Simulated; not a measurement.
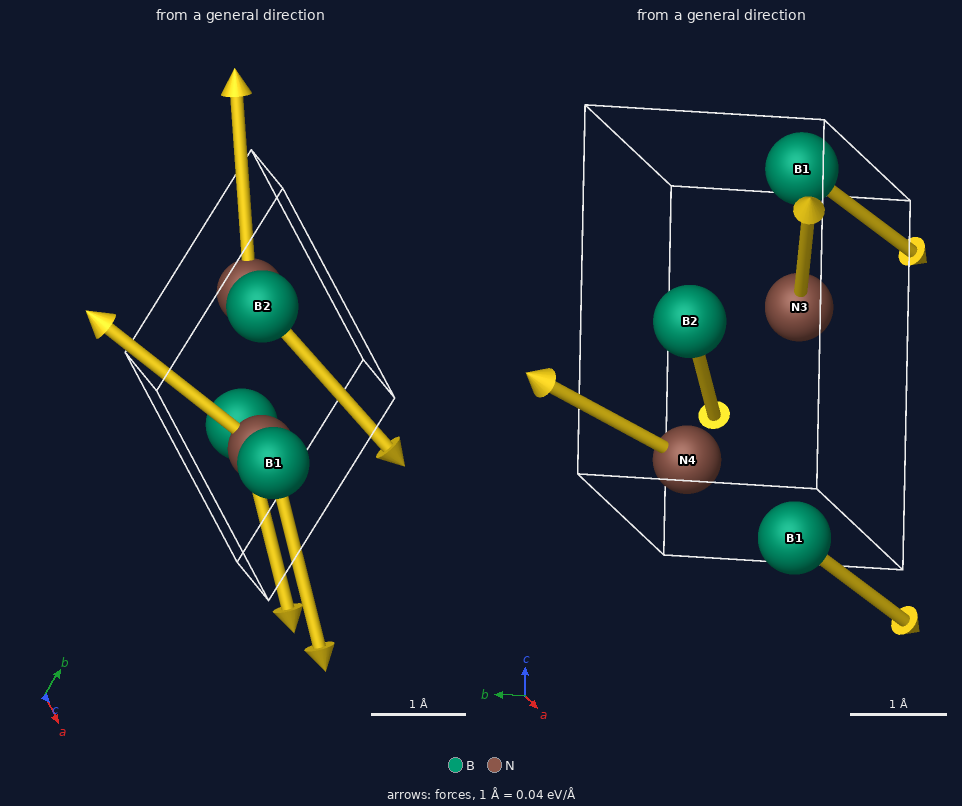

A spheres-only rendering, viewed from two general directions. Thin lines show the simulation cell, with boundary atoms drawn in all their periodic places. The arrows are the computed forces on the atoms.

System: BN. Method used: DFT r2SCAN, scalar-relativistic, plane waves, PAW. It ran with a 500 eV plane-wave basis, Brillouin-zone sampling on a 12×12×6 mesh, Gaussian smearing of 0.05 eV, no spin polarisation.

Are the forces small enough to call this converged?

No. The atoms still feel forces of up to about 0.084 eV/Å, above a usual threshold of 0.01 to 0.03 eV/Å.

State the average force for each kind of atom.

Mean magnitudes: about B 0.08 eV/Å, N 0.084 eV/Å.

The structure was taken from a structure listed in the Materials Project. The cell was then strained or its atoms displaced on purpose. It went into a calculation with the program.

Cost: the r2SCAN single point behind this (4 atoms in its input) took 13 s (wall time) on one thread of Arm Neoverse V2, with a peak memory of 0.42 GiB. The host was shared with other jobs. The program was a development build.
